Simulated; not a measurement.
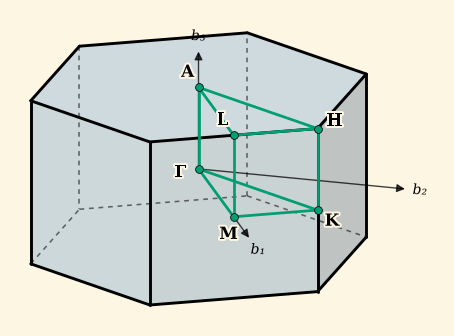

Crystal: MnGa, the input geometry of an electronic-structure calculation (not necessarily at equilibrium). The first Brillouin zone and its special points. All values are computed from the atomic coordinates in the standard setting (tolerance 0.002 Å).

Space group P-6m2 (No. 187); a = 2.747 Å, b = 2.747 Å, c = 4.119 Å, α = 90.00°, β = 90.00°, γ = 120.00°.

Labels and path follow the convention of Hinuma et al. (2017), as computed by seekpath; the arrows show the directions of the reciprocal primitive vectors b₁, b₂, b₃, in which coordinates are given; lengths include the factor 2π.

> List the special points with their coordinates and distances from Γ.

| point | k₁ | k₂ | k₃ | length of k (1/Å) |
| --- | --- | --- | --- | --- |
| Γ | 0 | 0 | 0 | 0.000 |
| A | 0 | 0 | 1/2 | 0.763 |
| K | 1/3 | 1/3 | 0 | 1.525 |
| H | 1/3 | 1/3 | 1/2 | 1.705 |
| M | 1/2 | 0 | 0 | 1.320 |
| L | 1/2 | 0 | 1/2 | 1.525 |

> What is the zone's volume?

(2π)³ over the primitive cell's volume of 26.92 Å³: 9.21 Å⁻³.
